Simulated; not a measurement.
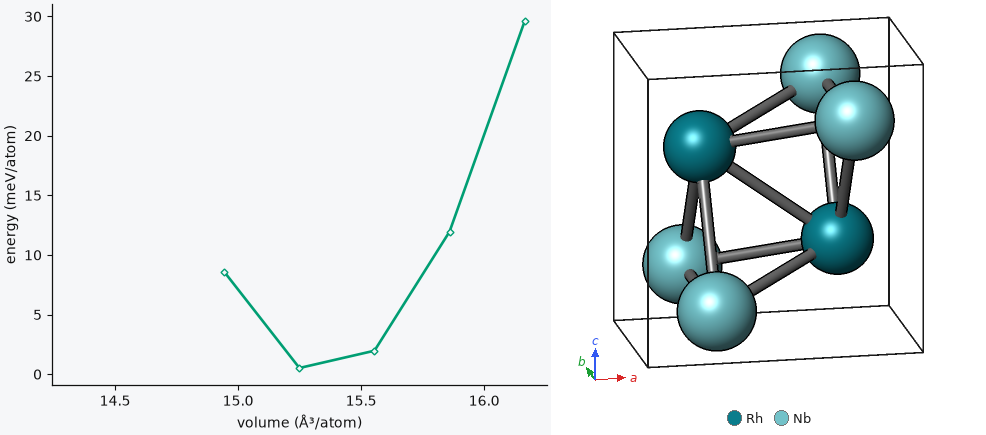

Plotted: energy against volume for NbRh, space group Pmma (No. 51). The conventional cell is drawn beside the plot.

The given structure:
```xyz
4
Lattice="4.5100 0.0000 0.0000 0.0000 2.8130 0.0000 0.0000 0.0000 4.8080" Properties=species:S:1:pos:R:3 pbc="T T T"
Rh    3.3825    1.4065    1.5770
Rh    1.1275    1.4065    3.2310
Nb    3.3825    0.0000    3.9329
Nb    1.1275    0.0000    0.8751
```

Method: plane-wave DFT, no spin polarisation; energies at scaled volumes of the given cell, shape and fractions fixed, counted from the fit's minimum, third-order Birch-Murnaghan fit. Level: PBEsol.

| setting | value |
| --- | --- |
| k mesh | 6×9×6 |
| occupations | Fermi–Dirac |
| smearing width | 0.05 eV |
| potentials | built-in PAW |
| wave cutoff | 420 eV |
| density cutoff | 1680 eV |

The points at volume 14.33 Å³/atom and 14.64 Å³/atom are left out of the plot. What values does the calculation give there?

| volume (Å³/atom) | energy (meV/atom) |
| --- | --- |
| 14.33 | 57.61 |
| 14.64 | 27.20 |

Limits of the calculation: the atomic fractions, and in a volume scan the shape, are frozen while scaling, which makes layered, chain and framework solids too stiff.

Run time: a run of the PBEsol equation of state behind this (4 atoms in its input) took 36 s on one thread of Intel Xeon at 2.3 GHz. The host was shared, so the time is rough. The program was a development build.
